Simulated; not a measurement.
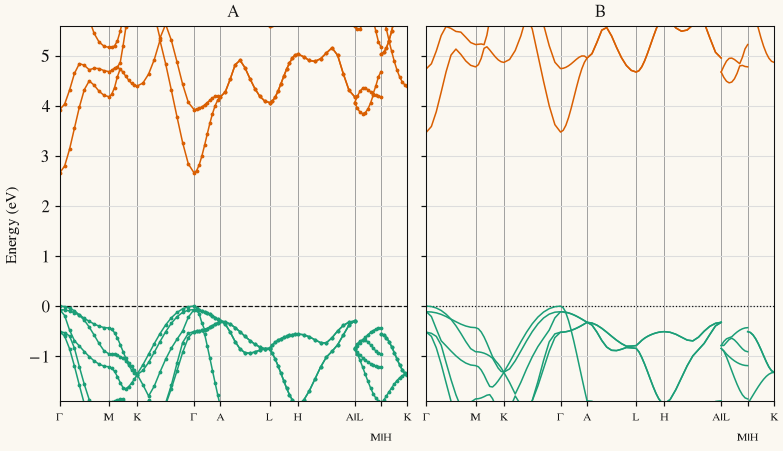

Band structures of two compounds with space group P6_3mc and 4 atoms in the cell that differ in one element, each in its own cell. Zero is the valence-band top, or the Fermi level for a metal. Method: DFT, PBE, plane waves, PAW, no spin polarisation.

Which panel is which compound? They are MgS and MgSe.

Answer. A is MgSe; B is MgS. Gaps along the path: MgS 3.47 eV (direct), at 22.7 Å³ per atom; MgSe 2.66 eV (direct), at 26.3 Å³ per atom. Going from S to the heavier Se narrows the gap by 0.81 eV.

Run times: of two timed runs behind this (PBE band structure), the shorter needed 10 s of wall time and the longer 26 s, on 2 threads of Arm Neoverse N1 or Arm Neoverse V1. Shared hosts; development build.
